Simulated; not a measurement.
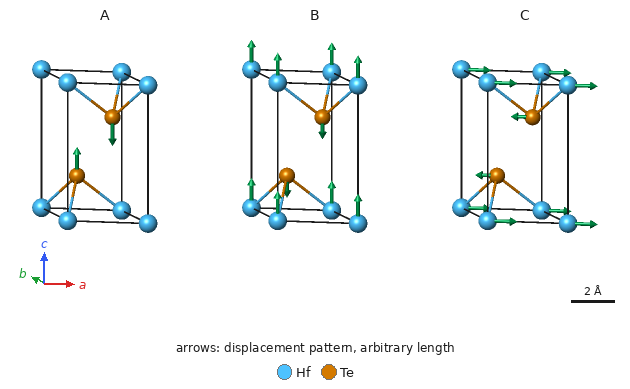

Modes of crystalline HfTe2, space group P-3m1 (No. 164), at the zone centre (one member of each degenerate set). The green arrows give the relative displacements of the atoms. A ball-and-stick model of the cell of the calculation, seen slightly off an axis.

Computed with DFT PBEsol, scalar-relativistic, plane waves, PAW.

The frequencies depend somewhat on the k-mesh and the smearing.

Which are infrared-active and which Raman-active?

Answer. A is A₁g, Raman-active by symmetry (146 cm⁻¹). B is A₂u, infrared-active by symmetry (182 cm⁻¹). C is E_u, infrared-active by symmetry (108 cm⁻¹). The crystal has a centre of inversion, so no mode is both. In a metal the free carriers screen the infrared response.

Time and hardware: the PBEsol phonon run behind this took 5.5 min on one thread of Arm Neoverse V2, with a peak memory of 2.4 GiB. The host was shared, so the time is rough. The program was a development build.
